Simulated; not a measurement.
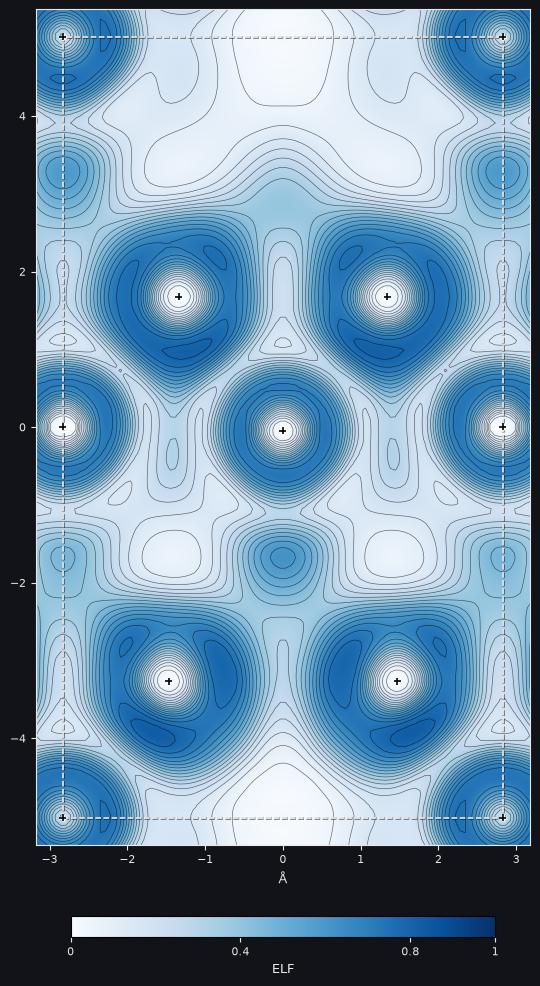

The electron localisation function on a plane through atoms (crosses mark nuclei in the plane).

These are results of DFT PBEsol, scalar-relativistic, plane waves, PAW, not measurements.

Candidates:
A. SnSe, a = 4.21 Å, b = 11.54 Å, c = 4.21 Å, α = 90.00°, β = 90.00°, γ = 90.00°. Space group Cmcm.
B. MoW$_{6}$C$_{8}$ (cell with a defect), a = 5.66 Å, b = 5.80 Å, c = 5.80 Å, α = 120.00°, β = 90.00°, γ = 90.00°. Computed without spin polarisation.

> Which system is this?

Candidate B: MoW$_{6}$C$_{8}$ on the (011) plane of the calculation cell, which holds Mo, W and C. Mo–C (2.22 Å): the ELF peaks at about 0.80 in the valence shell of C, 0.7 Å from its nucleus, and is about 0.30 at the midpoint. W–W (2.83 Å): the ELF is about 0.30 at the midpoint (no shared electron pair shows on this line).

Timing: of two timed runs behind this, the shorter took 11 s of wall time and the longer 77 s, on 1 to 4 threads of Intel Xeon 6975P-C (Granite Rapids) or Intel Xeon Platinum 8488C (Sapphire Rapids). Shared hosts; development build.
